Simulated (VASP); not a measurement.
System: Al₂O₃, space group R-3c (No. 167).

Input of the run:
```
SYSTEM = Al2O3
ALGO     = Fast           ! electronic algorithm
EDIFF    = 1E-7           ! SCF threshold, eV
ENCUT    = 520            ! plane-wave cutoff, eV
ISIF     = 2              ! what is computed and relaxed
ISMEAR   = 0              ! smearing method
KPAR     = 4            
LASPH    = .TRUE.         ! aspherical terms in the spheres
LCHARG   = .FALSE.        ! write CHGCAR
LREAL    = .FALSE.        ! projectors in reciprocal space
LWAVE    = .FALSE.        ! write WAVECAR
NELM     = 60             ! most SCF steps
PREC     = Accurate       ! precision mode
SIGMA    = 0.02           ! smearing width, eV
```

Run as:
```bash
cat potpaw_LDA.64/Al/POTCAR potpaw_LDA.64/O/POTCAR > POTCAR
mpirun -np 4 vasp_std > vasp.out
```

Calculation (VASP 6.6.1): plane-wave DFT, no spin polarisation; energies at scaled volumes of the given cell, shape and fractions fixed, counted from the fit's minimum, third-order Birch-Murnaghan fit. Level: LDA.

k mesh 6×6×6; occupations Gaussian; smearing width 0.02 eV; potentials VASP PAW LDA potentials, recommended; wave cutoff 520 eV.

Describe the result: the energy and pressure against volume. The volume takes the values 8.0016, 8.1683, 8.3350, 8.5017, 8.6684 Å³/atom.

A third-order Birch–Murnaghan fit gives V0 = 8.36 Å³/atom, B0 = 260 GPa and B′ = 4.1. The energy is 13.37 meV/atom at volume 8.0016 Å³/atom and 8.70 meV/atom at 8.6684 Å³/atom; the lowest computed point is at volume 8.3350 Å³/atom (0.06 meV/atom). The pressure falls from 12.11 GPa at volume 8.0016 Å³/atom to −9.03 GPa at 8.6684 Å³/atom, and changes sign near 8.35 Å³/atom.

```tsv
volume (Å³/atom)	energy (meV/atom)	pressure (GPa)
8.0016	13.37	12.11
8.1683	3.68	6.01
8.3350	0.06	0.47
8.5017	1.90	-4.52
8.6684	8.70	-9.03
```

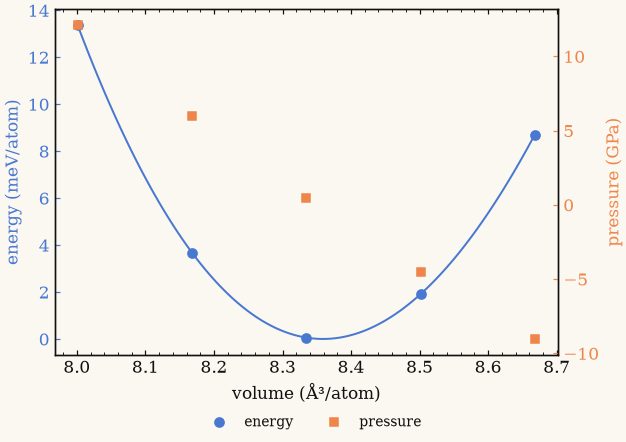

Caveats: the atomic fractions, and in a volume scan the shape, are frozen while scaling, which makes layered, chain and framework solids too stiff.

Run times: 6 timed runs behind this (LDA equation of state; inputs of 10 atoms) took 28 s to 2.7 min of wall time each (median 33 s), on 4 MPI ranks of Intel Xeon Platinum 8375C (Ice Lake). The hosts were shared with other jobs, which can slow a run.
